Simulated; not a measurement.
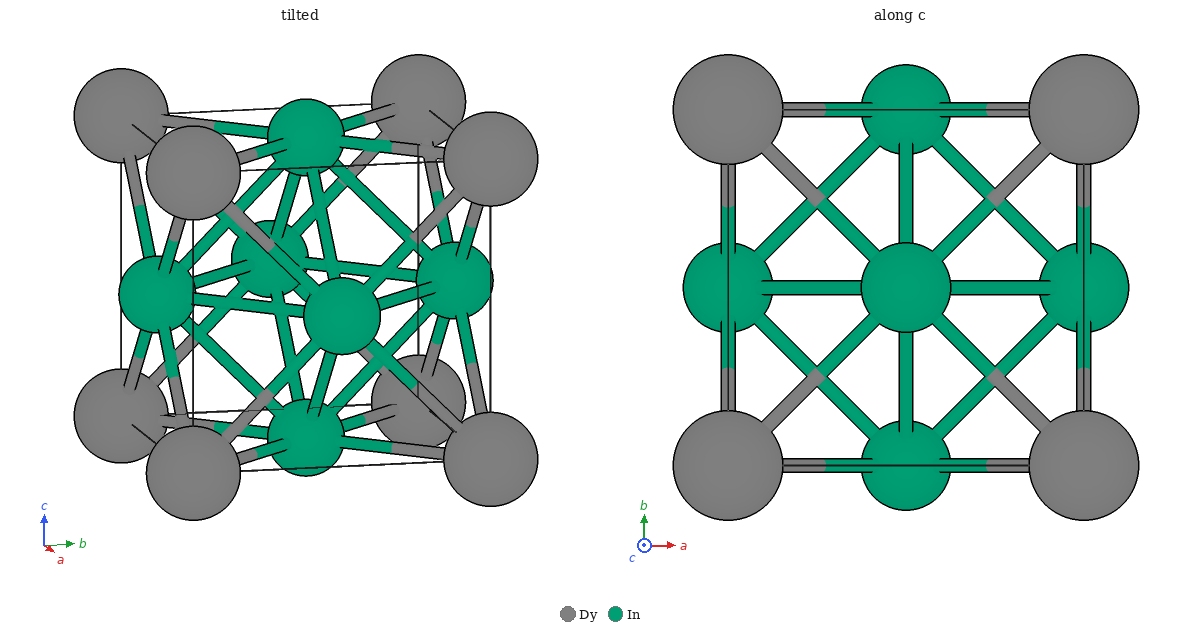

An orthographic ball-and-stick view of the structure, slightly off an axis and along the c axis. Lines trace the edges of the conventional unit cell.

Pairs joined by sticks: Dy–In up to 3.65 Å, In–In up to 3.46 Å (cut-off distances).

### What is the chemical formula?

DyIn3. The cell holds 1 Dy, 3 In, counting shared atoms by their share.

### What space-group symmetry does the structure have?

Pm-3m (No. 221), with Dy on 1a and In on 3c.

### Describe the bonded network.

The bonds build a three-dimensional framework.

It derives from a structure listed in the Materials Project. Earlier steps of the study, as a rule a relaxation of our own, may have changed the cell and positions, so they can lie some per cent off the listed ones. A calculation with the program used it as input.

Timing: the run behind this (4 atoms in its input) took 2 min of wall time on 2 threads of AMD EPYC 7R43 (Zen 3), with a peak memory of 1 GiB. The host was shared, so the time is rough. The program was a development build.
